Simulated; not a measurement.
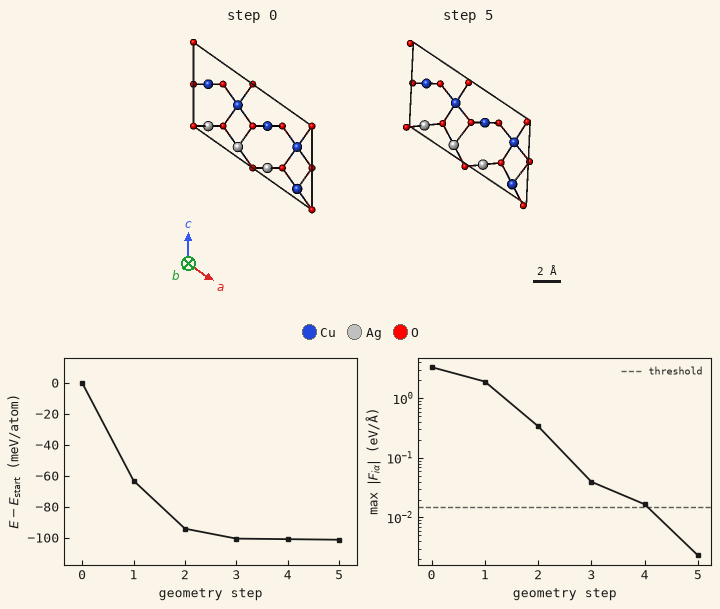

First and last geometry of a relaxation of crystalline Cu$_{5}$Ag$_{3}$O$_{4}$ (set up in C2/m), with the history of the run. Style: ball-and-stick. Shown: the conventional cell (2 times the calculation's cell), along the b axis. Lengths and directions refer to the drawn axes.

Case: 3 of 8 Cu sites taken by Ag, cell and atoms relaxed.

Level of theory: DFT r2SCAN+U, scalar-relativistic, plane waves, PAW.

Input file:
```yaml
crystal:
  lattice:
    - [-4.4548181704, 4.4548181704, 0.0]
    - [0.0, 4.4548181704, -4.4548181704]
    - [-4.4548181704, 0.0, -4.4548181704]
  atoms:
    - { symbol: Cu, position: [0.625, 0.625, 0.125] }
    - { symbol: Ag, position: [0.125, 0.125, 0.625] }
    - { symbol: Ag, position: [0.125, 0.625, 0.625] }
    - { symbol: Cu, position: [0.625, 0.125, 0.125] }
    - { symbol: Cu, position: [0.625, 0.125, 0.625] }
    - { symbol: Cu, position: [0.125, 0.625, 0.125] }
    - { symbol: Cu, position: [0.625, 0.625, 0.625] }
    - { symbol: Ag, position: [0.125, 0.125, 0.125] }
    - { symbol: O, position: [0.0, 0.0, 0.0] }
    - { symbol: O, position: [0.5, 0.5, 0.5] }
    - { symbol: O, position: [0.75, 0.75, 0.75] }
    - { symbol: O, position: [0.25, 0.25, 0.25] }
basis:
  ecutwfc: 500
kpoints:
  mp_grid: { grid: [8, 8, 8] }
hamiltonian:
  xc: r2scan
  hubbard: { sites: [{ species: Cu, l: d, u_eff: 4.0 }] }
scf:
  occupations: { method: gaussian, width: 0.01 }
output:
  forces: true
  stress: true
  eigenvalues: true
relax:
  adjacent_minimum: "off"
  f_tol: 0.015
  max_steps: 60
  cell: { stress_tol: 0.15 }
```

Launched with:
```bash
dft run input.yaml --threads 2 --pin off --max-ram 5120MiB --backend cpu --events-out ev --progress --plain --runs-dir out
```

Did the run converge, and what did it change?

The run was cut off at its time limit before it had confirmed the relaxation, so the last structure need not be the relaxed one. The largest moves relative to the cell, 0.25 Å, are those of O9 and O12. O12 goes along [2 0 3]. Ag and Cu stay in place. The volume changes by −0.1 %, with a 10.912 → 10.583 Å (−3.0 %), b 6.300 → 6.183 Å (−1.9 %), c 6.300 → 6.312 Å (+0.2 %), β 125.3° → 121.3°. Near-neighbour distances that change, for instance: Ag3–O10 1.929 → 2.142 Å, Ag2–O12 1.929 → 2.066 Å, Cu4–O12 1.929 → 1.823 Å, Cu1–O10 1.929 → 1.862 Å. Among the angles between lasting bonds that change: Ag2–O9–Ag8 109.5° → 96.9°, Cu4–O9–Cu6 109.5° → 120.3°, Ag2–O9–Cu6 109.5° → 104.0°. The space group stays C2/m (No. 12). The energy falls by 101 meV per atom in 5 geometry steps. Largest force component: 3.3 eV/Å at the start, 0.0023 eV/Å at the end. Pressure: 2.46 GPa at the start and 0.00 GPa at the end. Cost: 12 min on 2 threads of Intel(R) Xeon(R) 6975P-C (Granite Rapids), with other jobs on the host, peak memory 4.6 GiB.
